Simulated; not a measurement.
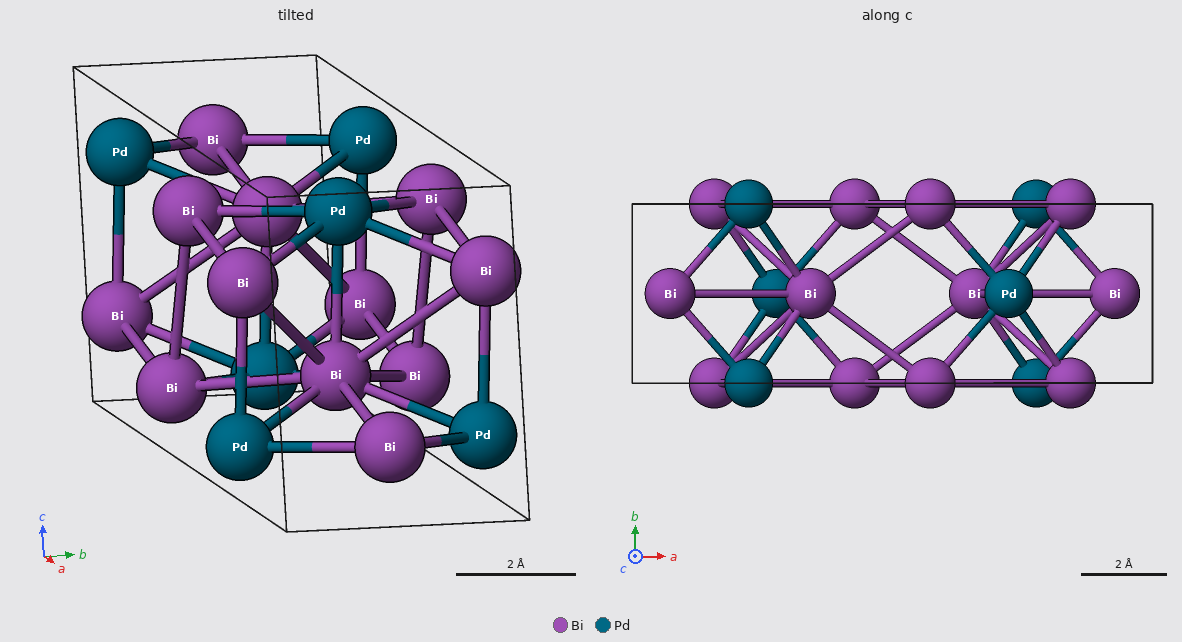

Ball-and-stick representation of a periodic structure, projected slightly off an axis and along the c axis. The lines enclose the conventional unit cell; boundary atoms appear with their images. Cell: a = 12.68 Å, b = 4.25 Å, c = 5.67 Å, α = 90.00°, β = 103.05°, γ = 90.00°.

The model was built from a structure as deposited in the Crystallography Open Database. Earlier steps of the study, as a rule a relaxation of our own, may have changed the cell and positions, so they can lie some per cent off the listed ones. A calculation with the program used it as input.

Q: Summary of the structure:

A: Its composition is Bi2Pd. It is base-centred monoclinic, space group C2/m (No. 12). Counting shared atoms by their share gives 8 Bi, 4 Pd, or 12 atoms. By contacts within bonding range, the coordination numbers are Bi 10 to 11 (mean 10.5) and Pd 9.

Level of theory and settings: DFT PBEsol, scalar-relativistic, plane waves, PAW, wavefunction cutoff 420 eV, k-points about 0.19 Å⁻¹ apart, Gaussian smearing of 0.1 eV, no spin polarisation.

Q: How large a gap does the method give, if there is one?

A: No gap: in this calculation bands cross the Fermi level.

Q: Give the Bader charge of each element.

A: Bi +0.19 to +0.36 e; Pd -0.55 e.

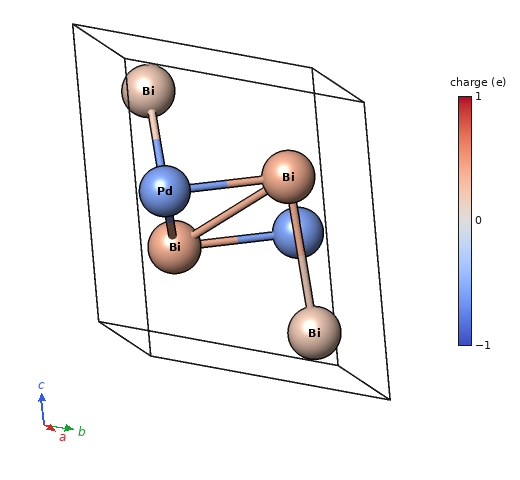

The atoms coloured by those charges. The run's cell of 6 atoms is drawn in a reduced setting, so axes and origin can differ from the first picture.

Q: Do the forces and the stress vanish for this geometry?

A: Yes. All forces vanish to within 0.01 eV/Å. The pressure is 0.0 GPa, close to zero.

Timing: a run of the PBEsol single point behind this (6 atoms in its input) took 1.8 min (wall time) on 2 threads of Intel Xeon 6975P-C (Granite Rapids), with a peak memory of 2.7 GiB. Launch command: `dft run input.yaml --threads 2 --pin off --max-ram 5120MiB --backend cpu --events-out ev --progress --plain --runs-dir out`. The host was shared with other jobs. The program was a development build.
